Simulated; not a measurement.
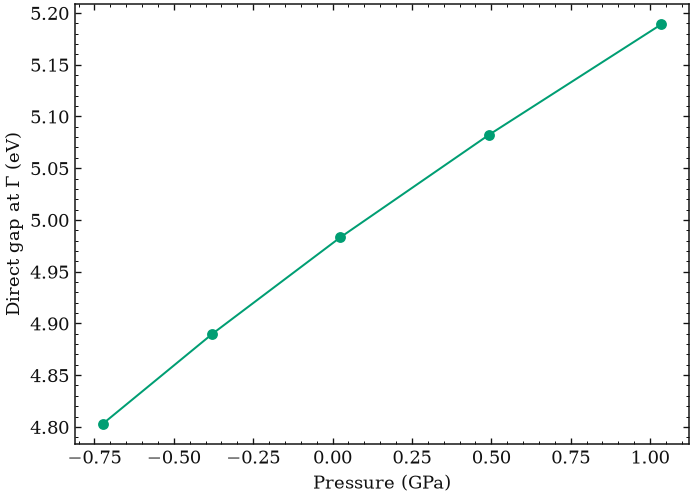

Direct gap at Γ.

System: CsCl-type RbBr, space group Pm-3m, 2 atoms in the cell. The cell is scaled uniformly. Level of theory: r2SCAN, built-in PAW set, no spin polarisation, no spin-orbit coupling, 7×7×7 k mesh, 500 eV cutoff, Fermi-Dirac smearing of 0.03 eV.

How does this gap move from −0.7 GPa to 1.0 GPa?

Answer. Γ rises by 0.39 eV.

What is the pressure coefficient?

Answer. A straight line through the points has a slope of +219 at Γ (meV per GPa).

The values:
```
pressure  Γ (eV)  volume (Å³/atom)
−0.7 GPa    4.80             36.88
−0.4 GPa    4.89             36.00
 0.0 GPa    4.98             35.12
 0.5 GPa    5.08             34.24
 1.0 GPa    5.19             33.37
```

The smallest gap over all k points computed is 4.67, 4.76, 4.85, 4.95 and 5.06 eV in turn; it lies up to 0.13 eV under the lowest value plotted. The PAW data sets were made with another functional. Spin-orbit coupling is left out, which matters for Br. LDA, GGA and most meta-GGA functionals understate gaps. The usual form of RbBr is rocksalt. A mesh with an odd division misses points of the zone boundary, where a smaller gap can lie.

Timing: 5 timed runs behind this (inputs of 2 atoms) took 4.8 to 15 s of wall time each (median 5 s), on one thread (processor not recorded). The program was a development build.
